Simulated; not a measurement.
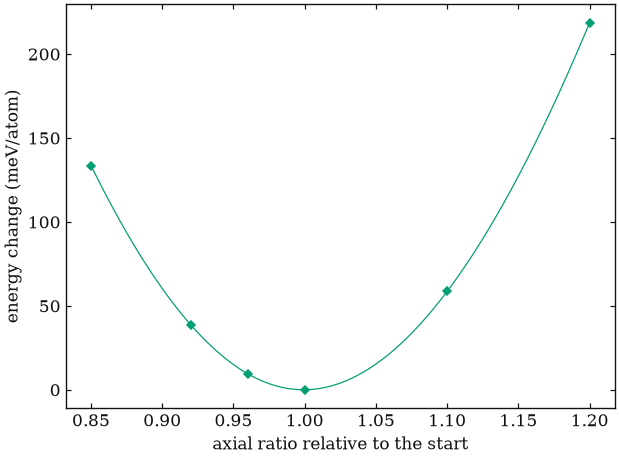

The picture above shows the energy change against relative axial ratio.

Method: deformation of a crystal at fixed volume, lengths along the axis scaled against those across it, fractional coordinates fixed, by plane-wave density functional theory with PAW datasets, free energies less that of the undisturbed cell, pressure positive in compression; scalar-relativistic. Level: PBEsol, no spin polarisation.

Question: For which of these solids was it computed?
A. TiAl₃, I4/mmm (No. 139), 15.6 Å³/atom, path tetragonal
B. TiC, Fm-3m (No. 225), 10.1 Å³/atom, path tetragonal
C. Ag, P6_3/mmc (No. 194), 16.7 Å³/atom, path axial

Answer: A, TiAl₃: energy change from 0 meV/atom to 219 meV/atom. The others give: Ag, energy change from 0 meV/atom to 132 meV/atom; TiC, energy change from 0 meV/atom to 2451 meV/atom.

For Ag, limits of the calculation: the atomic fractions, and in a volume scan the shape, are frozen while scaling, which makes layered, chain and framework solids too stiff.

For TiAl₃, limits of the calculation: the atomic fractions, and in a volume scan the shape, are frozen while scaling, which makes layered, chain and framework solids too stiff.

For TiC, limits of the calculation: atoms far too close at some points of the scan; reference crystal is not relaxed.

Run times: 25 of the runs behind this (PBEsol single point; inputs of 2 to 4 atoms) needed 3.2 to 34 s of wall time each (median 8 s), on one thread of various Intel Xeon processors. Launch command: `dft run input.yaml --threads 1 --pin off --max-ram 2560MiB --backend cpu --events-out ev --progress --plain --runs-dir out`. The hosts were shared, so the times are rough. The program was a development build.
